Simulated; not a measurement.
**Band-structure calculation, with input and output: ThGa2**

ThGa2 (I4₁/amd, 6 atoms in the cell), computed with DFT PBE, scalar-relativistic, plane waves, PAW, no spin polarisation.

The structure derives from an entry of the Crystallography Open Database.

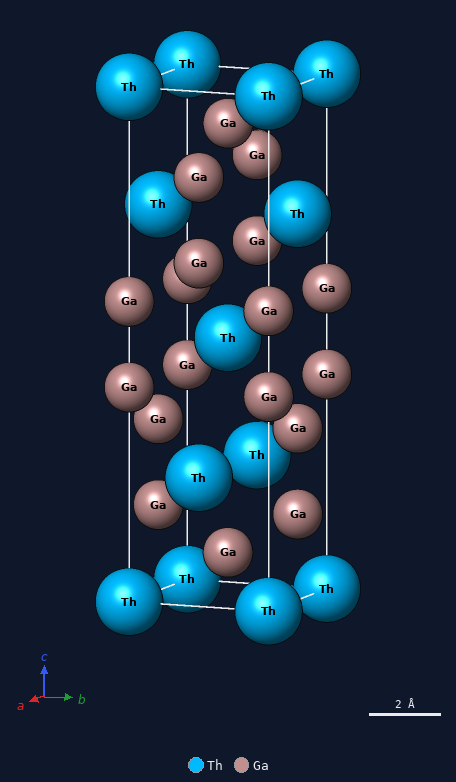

Fig. 1: The input geometry (spheres-only view of the cell 2 times as large as that of the calculation, set on its symmetry axes, seen slightly off an axis).

The input
```yaml
crystal:
  lattice:
    - [-2.1356996965, 2.1356996965, 7.3726415047]
    - [2.1356996965, -2.1356996965, 7.3726415047]
    - [2.1356996965, 2.1356996965, -7.3726415047]
  atoms:
    - { symbol: Th, position: [0.0, 0.0, 0.0] }
    - { symbol: Th, position: [0.75, 0.25, 0.5] }
    - { symbol: Ga, position: [0.4167308421, 0.4167308421, 0.0] }
    - { symbol: Ga, position: [0.1667308421, 0.6667308421, 0.5] }
    - { symbol: Ga, position: [0.3332691579, 0.8332691579, 0.5] }
    - { symbol: Ga, position: [0.5832691579, 0.5832691579, 0.0] }
basis:
  ecutwfc: 420
  ecutrho_ratio: 4
kpoints:
  mp_grid: { grid: [10, 10, 10] }
  band_path:
    path:
      - [[0.0, 0.0, 0.0], [0.0, 0.0, 0.5], [0.25, 0.25, 0.25], [0.0, 0.5, 0.0], [0.0, 0.0, 0.0], [0.5, 0.5, -0.5], [0.27097849, 0.72902151, -0.27097849]]
      - [[-0.27097849, 0.27097849, 0.27097849], [0.0, 0.0, 0.0]]
      - [[0.0, 0.0, 0.5], [-0.04195697, 0.04195697, 0.5]]
      - [[0.5, 0.5, -0.04195697], [0.5, 0.5, -0.5]]
    npoints: 14
hamiltonian:
  xc: pbe
scf:
  occupations: { method: gaussian, width: 0.05 }
  n_extra_bands: 31
output:
  forces: true
  stress: true
  eigenvalues: true
  populations: true
  hubbard: { sites: [{ species: Th, l: f }] }
  dos: { projected: true, de: 0.02, nscf_kmesh: { grid: [15, 15, 15] } }
  bader: true
  write_density: true
  write_potential: true
  elf: true
  volumetric_format: npy
```

Hardware: 4 threads of Arm Neoverse V1, 24 GiB of memory available, shared host.

Launched with:
```bash
dft run input.yaml --threads 4 --pin off --max-ram 8192MiB --backend cpu --events-out ev --progress --plain --runs-dir out
```

The program's output
```
basis.fft_grid_basis auto: the FFT boxes are laid along the combinations [[1, -1, 0], [0, 1, 0], [1, 0, 1]] of the cell's own vectors, 6.041, 7.967 and 4.271 Å long. The dense box has 45×54×30 points. Along the cell's own vectors, as sized, it would have 54×54×54, 2.16 times as many. Of the 16 symmetry operations that the crystal satisfies within crystal.symmetry.tolerance (time reversal apart; of a slab, those that keep its plane) the dense box along the cell's own vectors carries 16, and the one as laid loses 14 of those. basis.fft_grid_basis: typed keeps the cell's own vectors: state it where this run's energies or levels are differenced outside the engine with another run's, or held beside a run that keeps those vectors. Those combinations have planes normal to reciprocal vector 3, as the cell's own vectors have. Each planar average written beside output.write_density, output.write_potential has a row for each plane of the box: 30. The volumetric files lie along those combinations, not along the cell's own vectors: a cube or XSF file states them, and fields.json those of NumPy files.
Th: projections on atomic orbitals take those of the free atom [Xe 4f14 5d10] 5f0 6s2 6p6 6d2 7s2, of charge +0.00 (hamiltonian.pseudopotentials.projection_atoms); the dataset's partial waves leave at most 9.8e-5 of an orbital's norm unspanned inside its sphere
scf.n_extra_bands = 31 over 38 filled bands (N_el = 76.0): the run solves 69 bands
Engine: dft, aarch64-unknown-linux-gnu
Pseudopotentials: kind: paw
Pseudopotential: Th, paw, valence charge 12, recommended cutoff 420 eV (normal), Th.paw
Pseudopotential: Ga, paw, valence charge 13, recommended cutoff 420 eV (normal), Ga.paw
Functional definition: PBE
  parameter kappa = 0.804
  parameter beta = 0.06672455060314922
  exchange = pbe_x(kappa = kappa, mu = beta*pi^2/3)
  correlation = pbe_c(beta = beta)
Crystal: 6 atoms, lattice volume = 134.513 Å³
Basis set: ecut = 420 eV, 2609 PW (Γ), FFT grids on a1−a2, a2, a1+a3, exchange–correlation on 90×108×60 points (8 copies of the dense FFT grid, shifted against one another)
Bands: 69, of which v1, the nominal top of the filled ones, is band 38 counted from 1 (37 counted from 0)
Symmetry: 16 space group operations
Space group: I41/amd (ITA 141), of the structure as read, at distance tolerance 5.1e-5 Å
k-points: 102 of 1000
Non-local potential: Th, projectors of the file, l = 0: 3, l = 1: 2, l = 2: 2, l = 3: 3
Non-local potential: Ga, projectors of the file, l = 0: 2, l = 1: 2, l = 2: 3, l = 3: 1
PAW form: soft (Blöchl's): semilocal exchange-correlation on the pseudo side does not see the compensation charge
PAW one-centre angular grid: Th, 590 points (default); XC on 64 Gauss nodes
PAW one-centre angular grid: Ga, 590 points (default); XC on 64 Gauss nodes
Initial density: superposition of atomic densities (neutral atoms: chi_scale 0, normalization atom), corrected by the library's trained network
Initial wavefunctions: pseudopotential atomic-orbital guess
Functional: x = pbe(κ = 0.804, μ = 0.2195149727645171), c = pbe(β = 0.06672455060314922)
SCF iter   1: F=—  HF=-41603.228622 eV  |F-HF|=—  |Δ(HF+E_count)|=         —  Δρ=2.33e-3  dr2=5.13e-3  ethr=1.77e-3  ⟨swp⟩=5.1  Hψ=25447  notcnv=0  defer=991
preconditioner: auto → Resta (q_TF=auto, 2.481 Å⁻¹)  ε∞=3.9  [insulator: Δε(μ)=0.056 eV  Ē_g=15.948 eV  σ=0.050 eV  W_gap=0.57  n_scr=32 (ndim 8)  ℏωp=27.2 eV  f_vac=0.000  D(μ)=0.89/eV (n_scr^D=2)  ε∞_Penn≈3.9]
SCF iter   2: F=—  HF=-41603.226007 eV  |F-HF|=—  |Δ(HF+E_count)|=   2.62e-3  Δρ=1.36e-3  dr2=1.72e-3  ethr=6.75e-6  ⟨swp⟩=2.6  Hψ=11903  notcnv=0  defer=1222
SCF iter   3: F=—  HF=-41603.226584 eV  |F-HF|=—  |Δ(HF+E_count)|=   5.77e-4  Δρ=7.64e-4  dr2=4.43e-4  ethr=2.27e-6  ⟨swp⟩=2.0  Hψ=7863  notcnv=0  defer=1222
SCF iter   4: F=—  HF=-41603.226106 eV  |F-HF|=—  |Δ(HF+E_count)|=   4.78e-4  Δρ=1.93e-4  dr2=3.01e-5  ethr=5.83e-7  ⟨swp⟩=2.0  Hψ=7490  notcnv=0  defer=1222
SCF iter   5: F=—  HF=-41603.226121 eV  |F-HF|=—  |Δ(HF+E_count)|=   1.57e-5  Δρ=4.68e-5  dr2=1.80e-6  ethr=3.96e-8  ⟨swp⟩=2.0  Hψ=7428  notcnv=0  defer=1222
SCF iter   6: F=—  HF=-41603.226120 eV  |F-HF|=—  |Δ(HF+E_count)|=   1.08e-6  Δρ=8.64e-6  dr2=1.06e-7  ethr=2.37e-9  ⟨swp⟩=2.0  Hψ=7027  notcnv=0  defer=1222
SCF iter   7: F=-41603.226120 eV  HF=-41603.226120 eV  |F-HF|=2.34e-9  |Δ(HF+E_count)|=   1.01e-8  Δρ=2.72e-6  dr2=5.60e-9  ethr=1.32e-10  ⟨swp⟩=13.5  Hψ=51779  notcnv=0
SCF 1 converged in 7 iterations: F = -41603.226120 eV  dr2 = 5.60e-9
  greatest PAW one-centre occupation: 0.994 electrons in one spin orbital (limit 2), on the Ga atom at site 5 (counted from 0), in its partial waves of l = 2
```

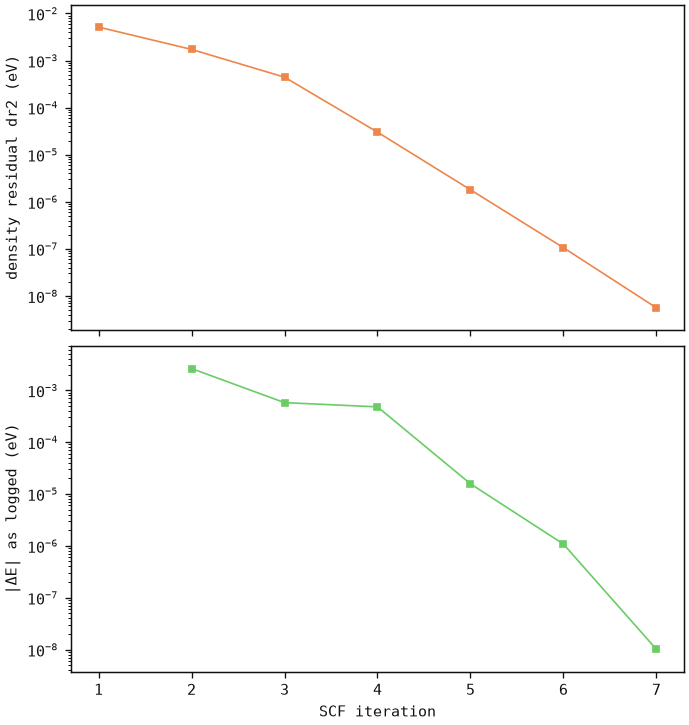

Fig. 2: Convergence of the self-consistent field: density residual dr2 and size of the energy change against the SCF iteration. The residual falls at every step.

```
NSCF: frozen V_eff on 130 k-points
NSCF: frozen V_eff on 288 k-points
SCF converged after 7 iterations
Free energy (F): -41603.226120 eV
Harris-Foulkes:  -41603.226120 eV  (|F-HF|=2.34e-9)
Internal energy: -41603.224979 eV  (E = F + TS)
E sigma→0 (E₀):  -41603.225550 eV
Entropy (-TS):   -0.001141 eV (-0.190 meV/atom)
Fermi energy:    13.046964 eV
--- Per-component energies (eV) ---
  E_band       = -43.467873
  E_kinetic    = 912.011246
  E_local      = -8494.272737  (includes V_loc(G=0)·N_el)
  E_nonlocal   = 2003.084020
  E_hartree    = 3923.636362
  E_xc         = -1057.258651
  E_vxc        = -591.248054  (∫ρ·V_xc dr)
  E_paw        = -32041.572632  (= ΣΔE_a)
  E_vpaw       = -1720.320465  (= ΣTr[D̂ρ^β])
  E_aug_tail   = -0.000417  (compensation charges beyond the density's cutoff)
  E_ewald      = -6848.852169
  E_smearing   = -0.001141  (= −TS)
  E_closure    = 0.000000  (closes the sum)
  Σ components = -41603.226120   (vs F -41603.226120, Δ=0.00e0)
--- Forces (eV/Å), atoms counted from 1 ---
  atom   1  Th     0.00000000    -0.00000000     0.00000000
  atom   2  Th     0.00000000    -0.00000000     0.00000000
  atom   3  Ga     0.00000000     0.00000000    -0.00164643
  atom   4  Ga     0.00000000     0.00000000    -0.00164643
  atom   5  Ga     0.00000000     0.00000000     0.00164643
  atom   6  Ga     0.00000000     0.00000000     0.00164643
  max |Σ_I F_I| component: 1.01e-16 eV/Å
--- Stress (GPa, compression-positive) ---
       -0.029795      -0.000000       0.000000
       -0.000000      -0.029795       0.000000
        0.000000       0.000000       0.059469
  P = ⅓ Tr σ = -0.0000 GPa (-0.000 kbar)
--- Band table (eV; the first three rows and the last of 102) ---
  k-point 0: bands = ["-26.9045", "-26.8888", "-5.0501", "-4.6938", "-4.6938", "-4.6663", "-4.6663", "-4.5885", "-2.0140", "-1.9198", "-1.9198", "-1.8538", "-1.8490", "-1.8083", "-1.8068", "-1.7684", "-1.7325", "-1.7325", "-1.6349", "-1.5707", "-1.5707", "-1.5232", "-1.4951", "-1.4888", "-1.4845", "-1.4693", "-1.4693", "-1.3994", "3.1363", "6.0275", "6.2172", "11.3400", "11.4479", "11.4479", "11.5614", "11.9785", "11.9785", "12.2918", "13.1471", "13.4388", "13.7324", "14.1856", "14.1856", "14.4088", "14.4088", "14.7077", "15.0329", "15.0584", "15.2656", "15.2815", "15.2815", "15.4268", "15.4268", "15.9142", "16.1372", "16.3084", "16.7783", "16.8413", "16.8413", "16.9066", "17.6465", "17.8195", "17.8195", "19.0167", "19.0167", "19.6592", "20.9057", "22.0089", "22.9741"]
  k-point 1: bands = ["-26.9026", "-26.8877", "-5.0281", "-4.7284", "-4.7249", "-4.7112", "-4.6929", "-4.5843", "-2.0255", "-1.9300", "-1.9083", "-1.8635", "-1.8482", "-1.8310", "-1.7910", "-1.7668", "-1.7274", "-1.7267", "-1.6207", "-1.5806", "-1.5630", "-1.5194", "-1.4998", "-1.4882", "-1.4829", "-1.4711", "-1.4632", "-1.3884", "3.3676", "6.0097", "6.4226", "10.5718", "10.5852", "11.2405", "11.7630", "12.0313", "12.3703", "12.5823", "13.3180", "13.3955", "13.6874", "14.1400", "14.2111", "14.4377", "14.4783", "14.6475", "15.0237", "15.0514", "15.1221", "15.2731", "15.3013", "15.4035", "15.4839", "15.5953", "16.2687", "16.3416", "16.5122", "16.7383", "17.0994", "17.2009", "17.5519", "17.8767", "18.6740", "19.4300", "19.6997", "20.3916", "20.4062", "21.9102", "23.2034"]
  k-point 2: bands = ["-26.8975", "-26.8849", "-4.9745", "-4.8106", "-4.8071", "-4.7981", "-4.7577", "-4.5883", "-2.0408", "-1.9502", "-1.8885", "-1.8879", "-1.8858", "-1.8382", "-1.7631", "-1.7564", "-1.7153", "-1.7143", "-1.5948", "-1.5943", "-1.5399", "-1.5251", "-1.5162", "-1.4786", "-1.4774", "-1.4707", "-1.4457", "-1.3687", "3.9576", "6.0300", "6.7208", "9.6357", "9.9545", "10.2948", "11.7072", "12.1498", "12.5010", "13.0777", "13.2828", "13.3055", "13.3456", "13.9340", "14.5951", "14.6233", "14.7130", "14.7744", "14.9683", "14.9790", "15.0473", "15.1970", "15.2050", "15.2319", "15.4779", "15.7139", "15.9018", "16.6460", "16.7544", "17.2275", "17.4309", "17.9334", "17.9595", "18.4940", "19.2742", "19.6056", "20.0392", "20.7544", "21.0850", "21.3135", "22.9939"]
  k-point 101: bands = ["-26.8967", "-26.8967", "-4.8297", "-4.8297", "-4.7114", "-4.7114", "-4.6489", "-4.6489", "-1.9489", "-1.9489", "-1.9302", "-1.9302", "-1.8339", "-1.8339", "-1.7888", "-1.7888", "-1.6503", "-1.6503", "-1.6454", "-1.6454", "-1.5341", "-1.5341", "-1.5049", "-1.5049", "-1.4660", "-1.4660", "-1.4529", "-1.4529", "4.0122", "4.0122", "8.9321", "8.9321", "11.4288", "11.4288", "11.5296", "11.5296", "11.9761", "11.9761", "13.9317", "13.9317", "14.0138", "14.0138", "14.6283", "14.6283", "14.7182", "14.7182", "14.8082", "14.8082", "15.2061", "15.2061", "15.6438", "15.6438", "15.8145", "15.8145", "16.3693", "16.3693", "16.5848", "16.5848", "16.9282", "16.9282", "18.0786", "18.0786", "18.4233", "18.4233", "19.7771", "19.7771", "20.1508", "20.1508", "21.6037"]
--- Löwdin populations: 6 sites ---
  site symbol       q [e]
     0     Th     11.5021
     1     Th     11.5021
     2     Ga     13.2252
     3     Ga     13.2252
     4     Ga     13.2252
     5     Ga     13.2252
  spilling = 0.001251 (of n_electrons = 76.000000)
--- Bader charges: 6 sites ---
  site symbol  charge [e]  shift [e]
     0     Th      1.4192     0.0000
     1     Th      1.4192     0.0000
     2     Ga     -0.7096     0.0000
     3     Ga     -0.7096     0.0000
     4     Ga     -0.7096     0.0000
     5     Ga     -0.7096     0.0000
  estimated error of the sums over rays = 8.7e-4 e
--- Occupation matrices: 2 shells (Löwdin-built; ε = 2.00e-2, provisional) ---
  Th0 f_5F: site group D2d (-42m)
  Th0 f_5F -      Tr n = 0.2007  λ = 0.022 0.022 0.028 0.030 0.030 0.032 0.038  [7× z3 0.14 E(0.57)]
  Th1 f_5F: site group D2d (-42m)
  Th1 f_5F -      Tr n = 0.2007  λ = 0.022 0.022 0.028 0.030 0.030 0.032 0.038  [7× z3 0.14 E(0.57)]
  Tr n, λ and their labels are of the run-group-symmetrised matrices; stabiliser: 32 of 32 elements of G0×{1,Θ} (closed), max defect 1.1e-16 at τ = 4.2e-3
```

File populations.tsv
```
# site	symbol	l	j	q
# orbitals = lowdin
# n_electrons = 76.000000
# spilling = 0.001251
# projection_atom_Th: [Xe 4f14 5d10] 5f0 6s2 6p6 6d2 7s2
0	Th	0_6S	-	1.885037
0	Th	0_7S	-	0.390221
0	Th	1_6P	-	5.940037
0	Th	2_6D	-	2.885329
0	Th	3_5F	-	0.401493
1	Th	0_6S	-	1.885037
1	Th	0_7S	-	0.390221
1	Th	1_6P	-	5.940037
1	Th	2_6D	-	2.885329
1	Th	3_5F	-	0.401493
2	Ga	0_4S	-	1.001674
2	Ga	1_4P	-	2.249613
2	Ga	2_3D	-	9.973880
3	Ga	0_4S	-	1.001674
3	Ga	1_4P	-	2.249613
3	Ga	2_3D	-	9.973880
4	Ga	0_4S	-	1.001674
4	Ga	1_4P	-	2.249613
4	Ga	2_3D	-	9.973880
5	Ga	0_4S	-	1.001674
5	Ga	1_4P	-	2.249613
5	Ga	2_3D	-	9.973880
```

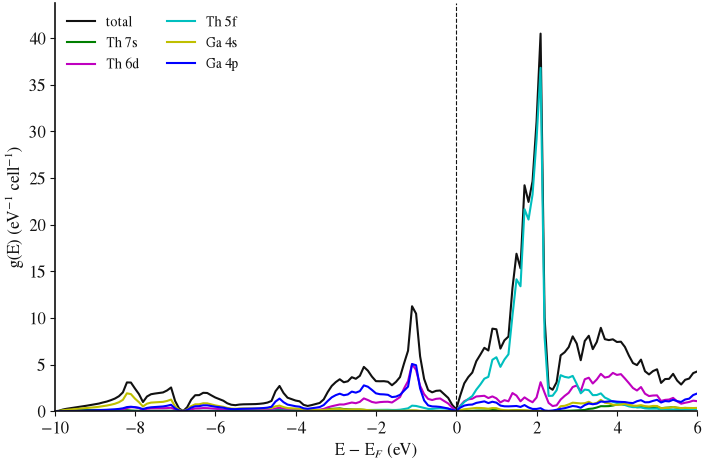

Fig. 3: Density of states (projected on Löwdin-orthogonalised atomic shells), with energies from the Fermi level. There are states at the Fermi level: a metal at this level of theory.

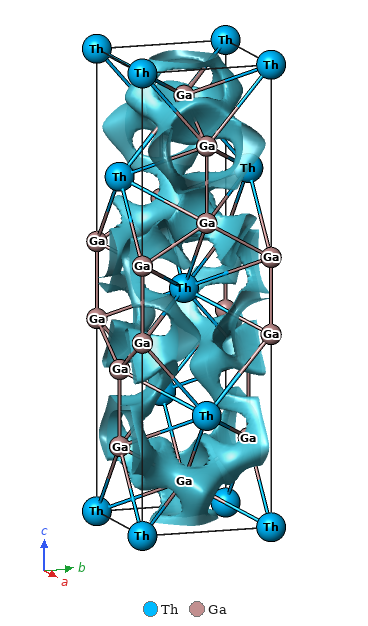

Fig. 4: Isosurface of the ELF at 0.45 (cyan), seen slightly off an axis. Core shells and regions of very low density are left out. Sticks mark near contacts. The outline is the cell set on symmetry axes. Profiles from the grid: Ga–Ga (2.46 Å): the ELF is about 0.50 at the midpoint; no shared electron pair. Th–Ga (3.26 Å): the ELF is about 0.20 at the midpoint (no localised pair between them). In a PAW calculation such maps are meaningful between the atoms, not at the nuclei.

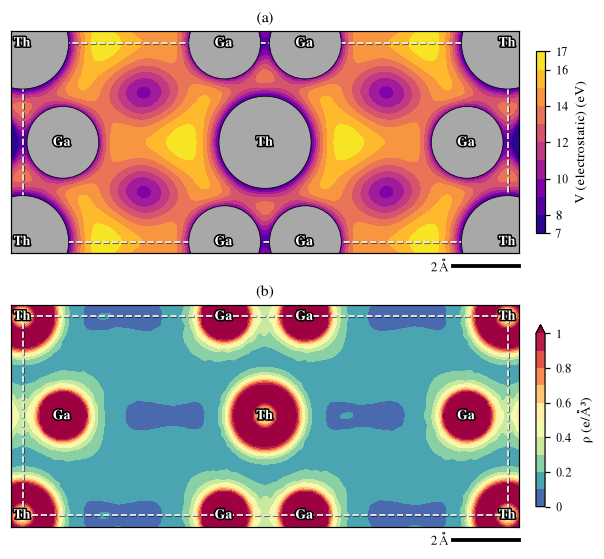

Fig. 5: (a) electrostatic potential energy of an electron; (b) valence pseudo-density on the (110) plane of the conventional cell. Grey discs, where drawn, cover atomic cores. Ga–Ga (2.46 Å): ρ at the midpoint is about 0.37 e/Å³. Th–Ga (3.26 Å): ρ at the midpoint is about 0.17 e/Å³. Away from the nuclei the density in this plane falls to 0.09 e/Å³ at its lowest. Outside the cores the potential energy rises away from the atoms and is highest about 2.1 Å from the nearest atoms; outside the discs it spans about 9 eV, and its zero is arbitrary.

Key numbers

- outcome: converged
- space group (tolerance 0.01 Å): I4₁/amd (141)
- electrons treated: 76
- free energy: −41603.2261 eV
- Fermi energy: 13.047 eV
- gap on the k-point mesh: none (metallic)
- pressure: 0.00 GPa
- largest force (length of the vector): 0.002 eV/Å
- wall time: 82 s (CPU time 5.4 min)
- peak memory: 1.7 GiB

Notes

Spin–orbit coupling is left out, which matters for Th.
